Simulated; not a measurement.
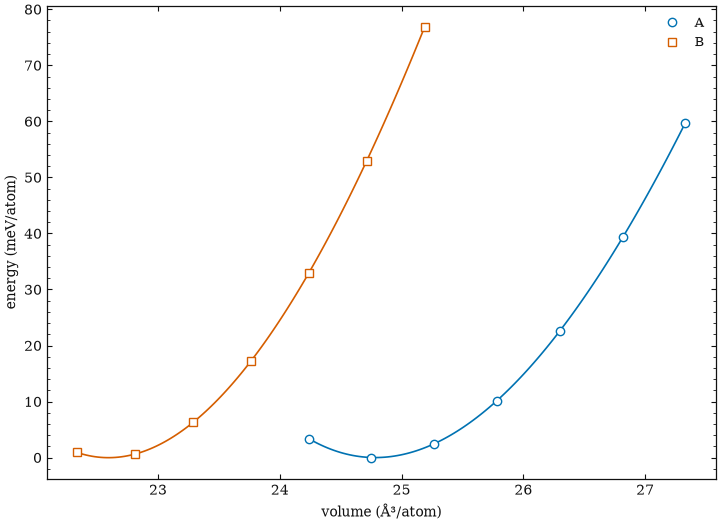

The figure compares two calculations of the energy against volume, each curve from its own zero. The first is for ZrS₂, space group P-3m1 (No. 164).

The cell holds 3 atoms.

Computed with an electronic-structure code: all-electron LAPW DFT, no spin polarisation; energies at scaled volumes of the given cell, shape and fractions fixed, counted from the fit's minimum, third-order Birch-Murnaghan fit. Level: LDA.

k mesh 8×8×5; occupations Fermi–Dirac; smearing width 0.05 eV; potentials all electron LAPW, scalar relativistic; program settings basis error eV/atom 0.002.

In the second, S is replaced by Se on all its sites, which gives ZrSe₂ in the same structure.

Question: Which of A and B is the second calculation, and what did the change do?

Answer: A. The equilibrium volume rises from 22.59 to 24.78 Å³/atom (+10 %) and the bulk modulus falls from 99.4 to 86.5 GPa (−13 %).

For both, limits of the calculation: the atomic fractions, and in a volume scan the shape, are frozen while scaling, which makes layered, chain and framework solids too stiff.

V0 and the bulk modulus come from third-order Birch–Murnaghan fits.

Timing: of two timed runs behind this (LDA equation of state; inputs of 3 atoms), the shorter needed 1.7 min of wall time and the longer 1.8 min, on 2 threads of AMD EPYC 7R43 (Zen 3) or Intel Xeon Platinum 8375C (Ice Lake). The hosts were shared with other jobs. The program was a development build.
